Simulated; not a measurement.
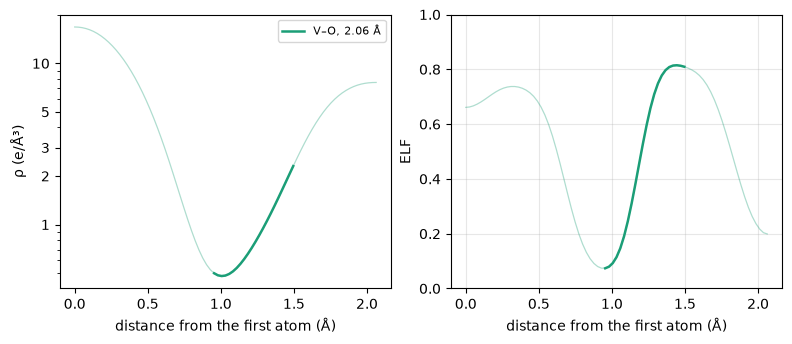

Figure 1: VO. Valence electron density and ELF along straight lines between neighbouring atoms. Thin, pale parts lie inside the atomic spheres.

Space group Fm-3m; computed without spin polarisation.

Computed with DFT PBEsol, scalar-relativistic, plane waves, PAW.

The density is the valence pseudo-density of a PAW calculation; it isn't the true density close to the nuclei.

Q: What can be read from the curves?

A: V–O (2.06 Å): ρ at the midpoint is about 0.48 e/Å³; the ELF peaks at about 0.80 in the valence shell of O, 0.6 Å from its nucleus, and is about 0.10 at the midpoint (no localised pair shows between them).

Run time: a run of the PBEsol cell relaxation behind this (2 atoms in its input) needed 1.6 s (wall time) on 4 threads of Arm Neoverse V2, with a peak memory of 0.36 GiB. The host was shared, and the program was a development build.
